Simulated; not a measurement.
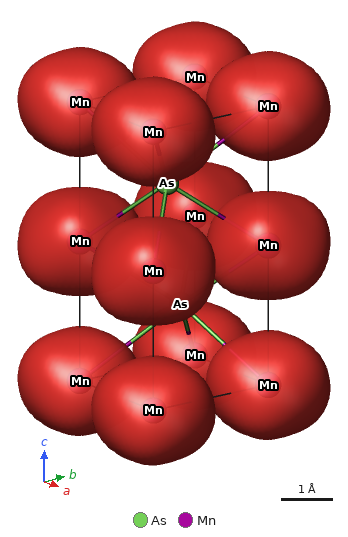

The picture shows: MnAs. Isosurface of the spin density (up minus down) at +0.05 e/Å³ (red), seen slightly off an axis. Sticks mark near contacts.

Space group P6₃/mmc; spin-polarised.

Level of theory: Kohn-Sham DFT of a periodic cell, RPBE, built-in PAW.

```
CELL_PARAMETERS angstrom
3.74693 0.00000 0.00000
-1.87346 3.24493 0.00000
0.00000 0.00000 5.58334
ATOMIC_POSITIONS crystal
As 0.66667 0.33333 0.75000
As 0.33333 0.66667 0.25000
Mn 0.00000 0.00000 0.50000
Mn 0.00000 0.00000 0.00000
```

### Which atoms carry the moments, and with what signs?

The largest spin moments sit on Mn: +3.2 μB (×2) in one cell of 4 atoms, with smaller moments on other sites: As (up to −0.13 μB): parallel moments (a ferromagnetic arrangement) in this solution. The cell of the calculation (4 atoms) carries 6.4 μB of net spin moment.

Time and hardware: the RPBE cell relaxation behind this (4 atoms in its input) took 20 s (wall time) on 2 threads of Intel Xeon Platinum 8488C (Sapphire Rapids), with a peak memory of 0.53 GiB. The host was shared, and the program was a development build.
